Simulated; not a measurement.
# Run report: FeSi, single-point calculation

System: FeSi (8 atoms in the cell).
Method: DFT, PBE, plane waves, PAW, no spin polarisation.

The structure comes from a database or a generator, so it may or may not be a known phase. Figures and captions count atoms from 1; the log counts them from 0 in places.

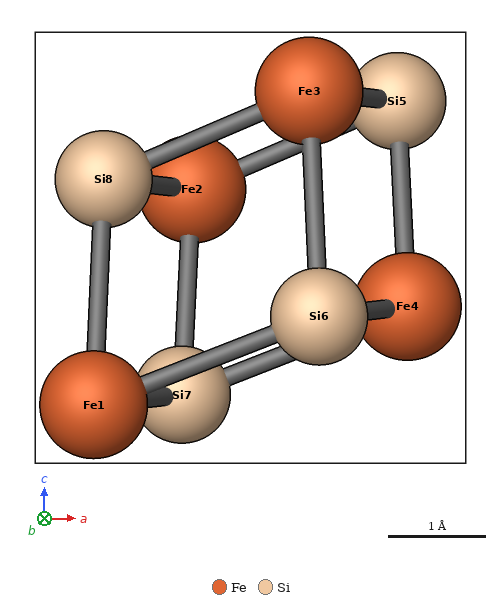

The structure as given in the input (ball-and-stick view of the cell of the calculation, along the b axis; atoms are numbered from 1 in the order of the input). An atom can appear more than once, as a periodic image. Near neighbours in the periodic cell (some may lie outside the picture): Fe has 7 Si at 2.27 to 2.50 Å; Si has 7 Fe at 2.27 to 2.50 Å.

**Results in brief**

```csv
quantity,value
outcome,converged
space group (tolerance 0.01 Å),P2₁3 (198)
electrons treated,80
free energy,−20469.2693 eV
Fermi energy,16.752 eV
gap on the k-point mesh,0.17 eV
pressure,−0.02 GPa
largest force (length of the vector),under 0.001 eV/Å
hardware,"1 thread of Arm Neoverse V1, 24 GiB of memory available, shared host"
wall time,39 s
peak memory,0.36 GiB
```

**Notes**

Settings noted for this run: scf.eigensolver.kind set to davidson. The run has no spin polarisation, so a magnetic state may lie lower.

**Input file**
```yaml
crystal:
  lattice:
    - [4.4480050182, 0.0, 0.0]
    - [0.0, 4.4480050182, 0.0]
    - [0.0, 0.0, 4.4480050182]
  atoms:
    - { symbol: Fe, position: [0.1359995434, 0.1359995434, 0.1359995434] }
    - { symbol: Fe, position: [0.3640004566, 0.8640004566, 0.6359995434] }
    - { symbol: Fe, position: [0.6359995434, 0.3640004566, 0.8640004566] }
    - { symbol: Fe, position: [0.8640004566, 0.6359995434, 0.3640004566] }
    - { symbol: Si, position: [0.8407167122, 0.8407167122, 0.8407167122] }
    - { symbol: Si, position: [0.6592832878, 0.1592832878, 0.3407167122] }
    - { symbol: Si, position: [0.3407167122, 0.6592832878, 0.1592832878] }
    - { symbol: Si, position: [0.1592832878, 0.3407167122, 0.6592832878] }
basis:
  ecutwfc: 420
kpoints:
  mp_grid: { grid: [8, 8, 8] }
hamiltonian:
  xc: pbe
scf:
  occupations: { method: gaussian, width: 0.01 }
  eigensolver: { kind: davidson }
output:
  forces: true
  eigenvalues: true
  stress: true
```

Run as:
```bash
dft run input.yaml --threads 1 --pin off --max-ram 2560MiB --backend cpu --events-out ev --progress --plain --runs-dir out
```

**The program's output**
```
Engine: dft, aarch64-unknown-linux-gnu
Pseudopotentials: kind: paw
Pseudopotential: Fe, paw, valence charge 16, recommended cutoff 420 eV (normal), Fe.paw
Pseudopotential: Si, paw, valence charge 4, recommended cutoff 420 eV (normal), Si.paw
Functional definition: PBE
  parameter kappa = 0.804
  parameter beta = 0.06672455060314922
  exchange = pbe_x(kappa = kappa, mu = beta*pi^2/3)
  correlation = pbe_c(beta = beta)
Crystal: 8 atoms, lattice volume = 88.003 Å³
Basis set: ecut = 420 eV, 1743 PW (Γ), exchange–correlation on 60×60×60 points (8 copies of the dense FFT grid, shifted against one another)
Bands: 48, of which v1, the nominal top of the filled ones, is band 40 counted from 1 (39 counted from 0)
Symmetry: 12 space group operations
Space group: P213 (ITA 198), of the structure as read, at distance tolerance 4.4e-5 Å
k-points: 45 of 512 (time reversal used)
Non-local potential: Fe, projectors of the file, l = 0: 3, l = 1: 2, l = 2: 3, l = 3: 1
Non-local potential: Si, projectors of the file, l = 0: 2, l = 1: 2, l = 2: 2
PAW form: soft (Blöchl's): semilocal exchange-correlation on the pseudo side does not see the compensation charge
PAW one-centre angular grid: Fe, 590 points (default); XC on 64 Gauss nodes
PAW one-centre angular grid: Si, 110 points (default); XC on 64 Gauss nodes
Initial density: superposition of atomic densities (neutral atoms: chi_scale 0, normalization atom), corrected by the library's trained network
Initial wavefunctions: pseudopotential atomic-orbital guess
Functional: x = pbe(κ = 0.804, μ = 0.2195149727645171), c = pbe(β = 0.06672455060314922)
SCF iter   1: F=—  HF=-20469.280443 eV  |F-HF|=—  |Δ(HF+E_count)|=         —  Δρ=1.26e-2  dr2=3.81e-2  ethr=1.77e-3  ⟨swp⟩=7.6  Hψ=10396  notcnv=0
preconditioner: auto → Resta (q_TF=auto, 2.685 Å⁻¹)  ε∞=23.2  [insulator: Δε(μ)=0.195 eV  Ē_g=5.821 eV  σ=0.010 eV  W_gap=1.00  n_scr=26 (ndim 8)  ℏωp=27.4 eV  f_vac=0.000  D(μ)=0.00/eV (n_scr^D=0)  ε∞_Penn≈23.2]
SCF iter   2: F=—  HF=-20469.271900 eV  |F-HF|=—  |Δ(HF+E_count)|=   8.54e-3  Δρ=5.20e-3  dr2=1.07e-2  ethr=4.77e-5  ⟨swp⟩=6.3  Hψ=6416  notcnv=0  defer=30
iter 3 solved again at ethr=9.89e-7 eV; its pass at ethr=1.34e-5 eV (dr2=7.91e-4 eV) is discarded
SCF iter   3: F=—  HF=-20469.269599 eV  |F-HF|=—  |Δ(HF+E_count)|=   2.30e-3  Δρ=1.38e-3  dr2=9.53e-4  ethr=9.89e-7  ⟨swp⟩=5.0  Hψ=10223  notcnv=0  defer=11
automatic band count: iteration 3 solves 46 bands in place of 48: the levels show a gap, and the empty bands left out lie too high to hold charge; the band table lists the bands solved (type scf.n_extra_bands for more)
eigensolver tolerance schedule calibrated: the retry pair's looser diagonalisation under-reported the residual by θ = 0.17 (0.15/decade); ethr = c·dr2/N_el runs at the constant in force after the calibration composes with the one it found (an armed cap, an earlier calibration), c = 4.4e-2
SCF iter   4: F=—  HF=-20469.269414 eV  |F-HF|=—  |Δ(HF+E_count)|=   1.85e-4  Δρ=4.89e-4  dr2=1.39e-4  ethr=5.29e-7  ⟨swp⟩=3.5  Hψ=5049  notcnv=0  defer=2
SCF iter   5: F=—  HF=-20469.269397 eV  |F-HF|=—  |Δ(HF+E_count)|=   1.71e-5  Δρ=1.06e-4  dr2=8.68e-6  ethr=7.74e-8  ⟨swp⟩=4.0  Hψ=5567  notcnv=0  defer=1
SCF iter   6: F=—  HF=-20469.269326 eV  |F-HF|=—  |Δ(HF+E_count)|=   7.11e-5  Δρ=2.90e-5  dr2=6.65e-7  ethr=4.82e-9  ⟨swp⟩=4.0  Hψ=5590  notcnv=0  defer=2
SCF iter   7: F=-20469.269326 eV  HF=-20469.269326 eV  |F-HF|=1.96e-8  |Δ(HF+E_count)|=   6.16e-8  Δρ=5.79e-6  dr2=2.04e-8  ethr=3.69e-10  ⟨swp⟩=4.0  Hψ=5315  notcnv=0  defer=1
SCF 1 converged in 7 iterations: F = -20469.269326 eV  dr2 = 2.04e-8
  Residual-converged pass: ⟨swp⟩=3.3  Hψ=5677  notcnv=0  max |occ|·‖R‖ = 6.6e-6 eV (tolerance 6.7e-6 eV)  dr2=1.78e-8  dr2_onsite=5.06e-9  max |Δocc| = 1.4e-37
  greatest PAW one-centre occupation: 1.000 electrons in one spin orbital (limit 2), on the Fe atom at site 2 (counted from 0), in its partial waves of l = 0
```

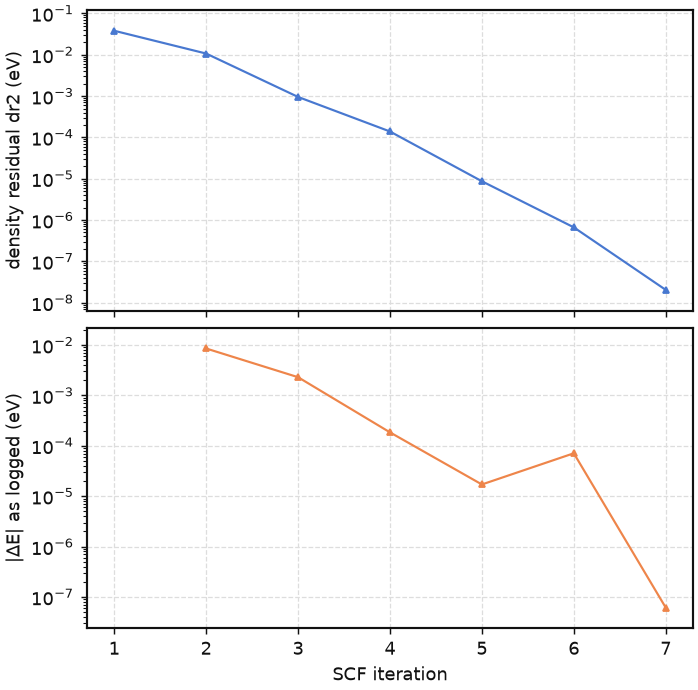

Convergence of the self-consistent field: density residual dr2 and size of the energy change against the SCF iteration. The residual falls at every step.

```
SCF converged after 7 iterations
Free energy (F): -20469.269326 eV
Harris-Foulkes:  -20469.269326 eV  (|F-HF|=1.96e-8)
Internal energy: -20469.269326 eV  (E = F + TS)
E sigma→0 (E₀):  -20469.269326 eV
Fermi energy:    16.751911 eV
--- Per-component energies (eV) ---
  E_band       = -798.959890
  E_kinetic    = 1611.150309
  E_local      = -10511.406769  (includes V_loc(G=0)·N_el)
  E_nonlocal   = 952.307684
  E_hartree    = 4579.291679
  E_xc         = -709.435523
  E_vxc        = -817.518623  (∫ρ·V_xc dr)
  E_paw        = -7507.414868  (= ΣΔE_a)
  E_vpaw       = -1192.096479  (= ΣTr[D̂ρ^β])
  E_aug_tail   = 0.003923  (compensation charges beyond the density's cutoff)
  E_ewald      = -8883.765762
  E_smearing   = -0.000000  (= −TS)
  E_closure    = 0.000000  (closes the sum)
  Σ components = -20469.269326   (vs F -20469.269326, Δ=0.00e0)
--- Forces (eV/Å), atoms counted from 1 ---
  atom   1  Fe    -0.00023080    -0.00023080    -0.00023080
  atom   2  Fe     0.00023080     0.00023080    -0.00023080
  atom   3  Fe    -0.00023080     0.00023080     0.00023080
  atom   4  Fe     0.00023080    -0.00023080     0.00023080
  atom   5  Si    -0.00011810    -0.00011810    -0.00011810
  atom   6  Si     0.00011810     0.00011810    -0.00011810
  atom   7  Si    -0.00011810     0.00011810     0.00011810
  atom   8  Si     0.00011810    -0.00011810     0.00011810
  max |Σ_I F_I| component: 1.18e-16 eV/Å
--- Stress (GPa, compression-positive) ---
       -0.015240       0.000000      -0.000000
        0.000000      -0.015240       0.000000
       -0.000000       0.000000      -0.015240
  P = ⅓ Tr σ = -0.0152 GPa (-0.152 kbar)
--- Band table (eV; the first three rows and the last of 45) ---
  k-point 0: bands = ["-69.9893", "-69.9700", "-69.9700", "-69.9700", "-36.3024", "-36.3024", "-36.3024", "-36.2403", "-36.0200", "-36.0200", "-36.0200", "-35.9623", "-35.9623", "-35.9413", "-35.9413", "-35.9413", "3.3880", "8.7618", "8.7618", "8.7618", "11.5850", "11.5850", "11.5850", "13.1929", "13.1929", "13.1929", "13.6715", "13.8904", "13.8904", "14.2397", "14.2397", "14.2397", "14.7868", "14.7868", "14.7868", "16.3816", "16.3816", "16.3816", "16.6255", "16.6255", "17.3396", "17.3396", "17.3396", "19.7062", "19.7062", "19.7062"]
  k-point 1: bands = ["-69.9887", "-69.9722", "-69.9698", "-69.9685", "-36.3079", "-36.3031", "-36.2947", "-36.2420", "-36.0291", "-36.0223", "-36.0086", "-35.9619", "-35.9600", "-35.9442", "-35.9431", "-35.9394", "3.5048", "7.9987", "8.8300", "9.3287", "11.1151", "11.6592", "12.1610", "12.5908", "12.9241", "13.6211", "13.7966", "13.8996", "14.0288", "14.2104", "14.2837", "14.2839", "14.6372", "14.7605", "15.0038", "16.2344", "16.2681", "16.5564", "16.5897", "16.6226", "17.1334", "17.2937", "17.6299", "19.2919", "19.4363", "19.8276"]
  k-point 2: bands = ["-69.9871", "-69.9750", "-69.9693", "-69.9677", "-36.3108", "-36.3051", "-36.2852", "-36.2470", "-36.0352", "-36.0276", "-35.9957", "-35.9610", "-35.9546", "-35.9481", "-35.9474", "-35.9389", "3.8511", "7.0576", "9.0299", "9.7814", "10.8394", "11.8205", "12.0559", "12.4654", "12.7690", "13.3775", "13.9764", "14.0672", "14.2240", "14.2422", "14.3132", "14.3928", "14.6583", "14.7507", "15.1197", "15.9128", "16.2149", "16.4974", "16.6182", "16.6553", "16.9832", "17.1658", "18.0651", "18.9967", "19.0312", "19.4013"]
  k-point 44: bands = ["-69.9747", "-69.9747", "-69.9747", "-69.9747", "-36.2886", "-36.2886", "-36.2886", "-36.2886", "-36.0138", "-36.0138", "-36.0138", "-36.0138", "-35.9374", "-35.9374", "-35.9374", "-35.9374", "7.5474", "7.5474", "7.5474", "7.5474", "10.1531", "10.1531", "10.1531", "10.1531", "13.9798", "13.9798", "13.9798", "13.9798", "14.1515", "14.1515", "14.1515", "14.1515", "15.9282", "15.9282", "15.9282", "15.9282", "16.0006", "16.0006", "16.0006", "16.0006", "17.1708", "17.1708", "17.1708", "17.1708", "22.2737", "22.2737"]
```
